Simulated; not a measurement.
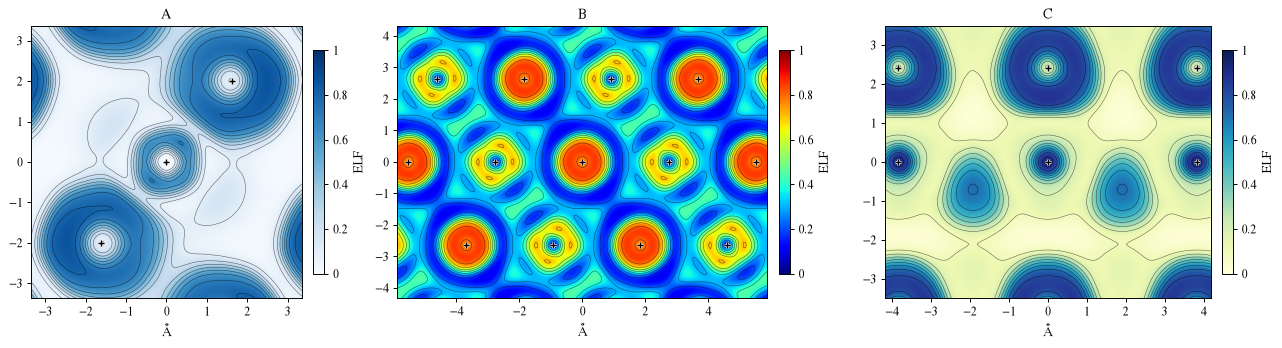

The ELF of 3 systems, each on a plane through atoms (crosses mark nuclei in the plane).

Level of theory: DFT, PBEsol, PAW with the program's default frozen-core files, scalar-relativistic.

System 1: CuCl, the (010) plane of the conventional cell. Space group P6₃mc; computed pressure about −4 GPa in this cell; computed without spin polarisation.

```xyz
4
Lattice="3.8302 0.0000 0.0000 -1.9151 3.3170 0.0000 0.0000 0.0000 6.2889" Properties=species:S:1:pos:R:3 pbc="T T T"
Cu    0.0000    2.2114    0.0000
Cu    1.9151    1.1057    3.1445
Cl    0.0000    2.2114    2.4212
Cl    1.9151    1.1057    5.5657
```

System 2: TiSe$_{2}$, the (11̄0) plane of the conventional cell. Space group P-1; changed on purpose from its base cell (equal xy, yz and zx shear strains of -3 %, PAW files); computed pressure about −2 GPa in this cell; computed without spin polarisation.

```
Ti Se
1.0
     1.72207    3.03575   -0.07245
     3.53600   -0.05304   -0.05304
     0.09006    0.09006   -6.00400
Ti Se
1 2
Direct
  0.00000 0.00000 0.00000
  0.66667 0.66667 0.74480
  0.33333 0.33333 0.25520
```

System 3: HfRu, the (110) plane of the conventional cell. Space group R-3m; changed on purpose from its base cell (equal xy, yz and zx shear strains of -1 %, PAW files); computed pressure about −3 GPa in this cell; computed without spin polarisation.

```
CELL_PARAMETERS angstrom
3.24113 -3.24113 0.00000
0.00000 3.24113 -3.24113
3.19275 3.19275 3.19275
ATOMIC_POSITIONS crystal
Hf 0.00000 0.00000 0.00000
Hf 0.66667 0.33333 0.33333
Hf 0.33333 0.66667 0.66667
Ru 0.33333 0.66667 0.16667
Ru 0.00000 0.00000 0.50000
Ru 0.66667 0.33333 0.83333
```

Which map belongs to which system?

Answer. Panel A is system 2, TiSe$_{2}$: the plane holds Ti and Se. Ti–Se (2.58 Å): the ELF is about 0.55 at the midpoint. Panel B is system 3, HfRu: the plane holds Hf and Ru. Hf–Ru (2.77 Å): the ELF is about 0.25 at the midpoint; no localised pair shows between them. Panel C is system 1, CuCl: the plane holds Cu and Cl. Cu–Cl (2.42 Å): the ELF peaks at about 0.90 in the valence shell of Cl, 0.8 Å from its nucleus, and is about 0.30 at the midpoint.

Cost: 3 timed runs behind this (inputs of 2 to 4 atoms) needed 12 to 24 s of wall time each, on one thread of various Arm Neoverse and Intel Xeon processors. Launch command of the longest: `dft run input.yaml --threads 1 --pin off --max-ram 6144MiB --backend cpu --events-out ev --progress --plain --runs-dir out`. The hosts were shared, and the program was a development build.
